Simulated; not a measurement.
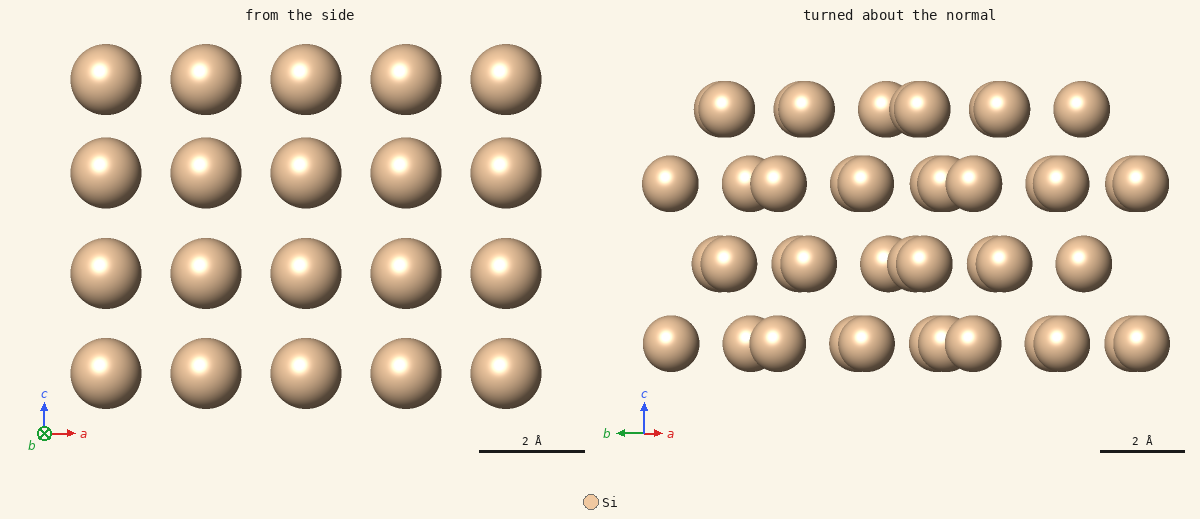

A spheres-only picture of a periodic slab, seen from the side and turned about the normal. The surface normal points up in side views; the vacuum is left out. 2×1 cells are drawn in the plane, with atoms at the edges repeated.

The cell holds 16 Si. The slab was cut from bulk Si (Fd-3m).

**What is its extent along the surface normal?**

About 6 Å from the lowest to the highest atom.

**Give the sequence of planes from the top.**

Four planes: Si / Si / Si / Si.

**Along which plane was the crystal cut?**

(1 1 0).

Calculation details: DFT PBEsol, scalar-relativistic, plane waves, PAW; cutoff 420 eV, a 9×4×1 k-point grid, Gaussian smearing of 0.05 eV, no spin polarisation.

**Estimate the work function for the two faces.**

4.79 eV at the top and 4.89 eV at the bottom.

The cell started as a measured structure from the Crystallography Open Database, from which, or from its relaxed cell, a slab was cut. The atoms were relaxed in a fixed cell with DFT PBEsol, scalar-relativistic, plane waves, PAW, but for eight held in place.

Run time: the PBEsol relaxation behind this (16 atoms in its input) needed 4.5 min of wall time on 2 threads of Intel Xeon at 2.5 GHz (Skylake/Cascade Lake), with a peak memory of 1.2 GiB. The host was shared, and the program was a development build.
